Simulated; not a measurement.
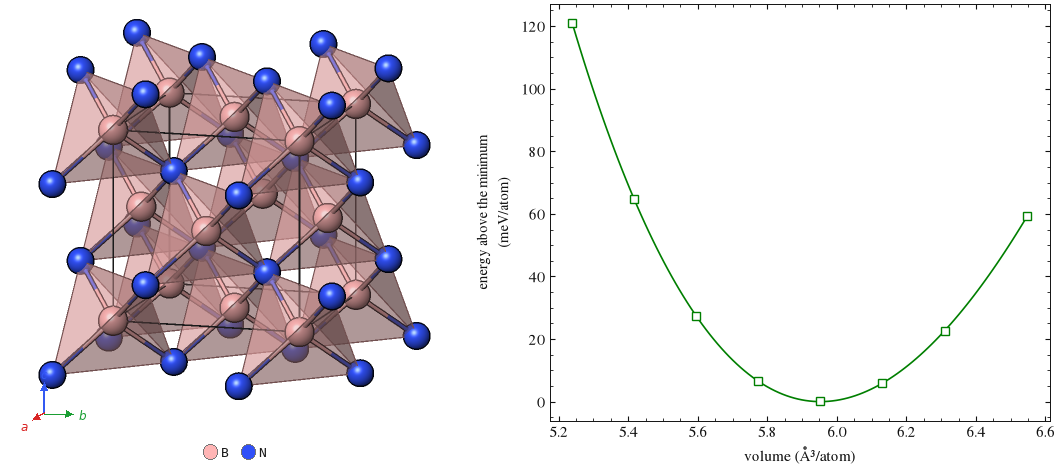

The plot gives the computed energy above the minimum against volume for BN, space group F-43m (No. 216). The conventional cell is drawn beside the plot.

The given structure:
```xyz
2
Lattice="0.0000 1.8123 1.8123 1.8123 0.0000 1.8123 1.8123 1.8123 0.0000" Properties=species:S:1:pos:R:3 pbc="T T T"
B     0.0000    0.0000    0.0000
N     2.7185    2.7185    2.7185
```

How it was computed, with an electronic-structure code: third-order Birch-Murnaghan fit to density functional energies at scaled volumes of the given relaxed cell, shape and atoms relaxed at each volume (as far as symmetry leaves them free); energies count from the fitted minimum; plane waves with PAW datasets, Γ-centred k mesh. Level: PBE, no spin polarisation.

```
       setting     value
   wave cutoff    420 eV
        k mesh  12×12×12
   occupations  Gaussian
smearing width   0.02 eV
```

This calculation gives: equilibrium volume 5.95 Å³/atom and bulk modulus 371 GPa.

Now the level changes from PBE to r2SCAN. The second calculation uses wave cutoff 500.0 eV. Predict the effect.

The equilibrium volume falls from 5.95 to 5.88 Å³/atom (−1.2 %) and the bulk modulus rises from 371 to 392 GPa (+5.7 %).

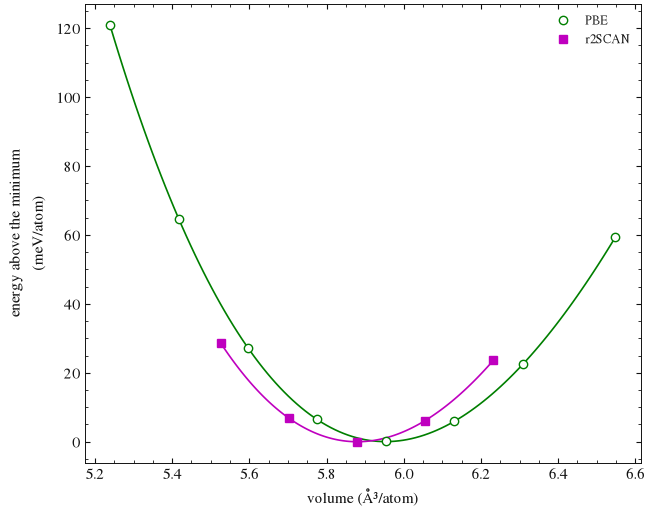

The two results together.

V0 and the bulk modulus come from third-order Birch–Murnaghan fits.

Wall-clock times with 2 atoms in the input, where recorded: PBE single point (7 runs), 0.96 to 1.5 s each on one thread; r2SCAN single point (4 runs), 1.7 to 2 s each on one thread; r2SCAN cell relaxation, 4.6 s on 2 threads; PBE cell relaxation, 5 s on one thread. They ran on AMD EPYC 7R43 (Zen 3) or Arm Neoverse V1. The times give a sense of scale, and aren't a controlled comparison. The hosts were shared, and the program was a development build.
